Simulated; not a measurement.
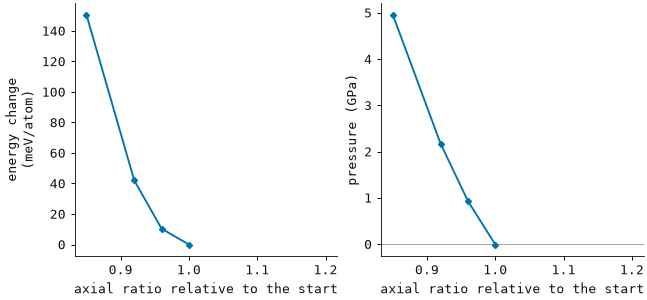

The figure shows the energy change and pressure against relative axial ratio for TiSi₂, space group Cmcm (No. 63).

The given structure:
```
CELL_PARAMETERS angstrom
1.75852 -6.67412 0.00000
1.75852 6.67412 0.00000
0.00000 0.00000 3.55562
ATOMIC_POSITIONS crystal
Ti 0.89752 0.10248 0.75000
Ti 0.10248 0.89752 0.25000
Si 0.55999 0.44001 0.75000
Si 0.44001 0.55999 0.25000
Si 0.24972 0.75028 0.75000
Si 0.75028 0.24972 0.25000
```

Calculation: deformation of a crystal at fixed volume, lengths along the axis scaled against those across it, fractional coordinates fixed, by plane-wave density functional theory with PAW datasets, free energies less that of the undisturbed cell, pressure positive in compression; scalar-relativistic. Level: PBEsol, no spin polarisation.

- wave cutoff: 420 eV
- k mesh: 16×16×16
- occupations: Gaussian
- smearing width: 0.15 eV
- k shift: (0, 0, 0) (mesh steps)
- start: relaxed
- path: axial
- axis direction: (0, 0, 1) (Cartesian unit vector)

The points at relative axial ratio 1.10 and 1.20 are left out of the plot. What values does the calculation give there?

```csv
axial ratio relative to the start,energy change (meV/atom),pressure (GPa)
1.10,56,-0.800
1.20,193,0.956
```

Note: the atomic fractions, and in a volume scan the shape, are frozen while scaling, which makes layered, chain and framework solids too stiff.

Cost: 6 of the runs behind this (PBEsol single point; inputs of 6 atoms) took 47 to 60 s of wall time each (median 50 s), on one thread of Intel Xeon Platinum 8488C (Sapphire Rapids). Launch command: `dft run input.yaml --threads 1 --pin off --max-ram 2560MiB --backend cpu --events-out ev --progress --plain --runs-dir out`. The hosts were shared with other jobs. The program was a development build.
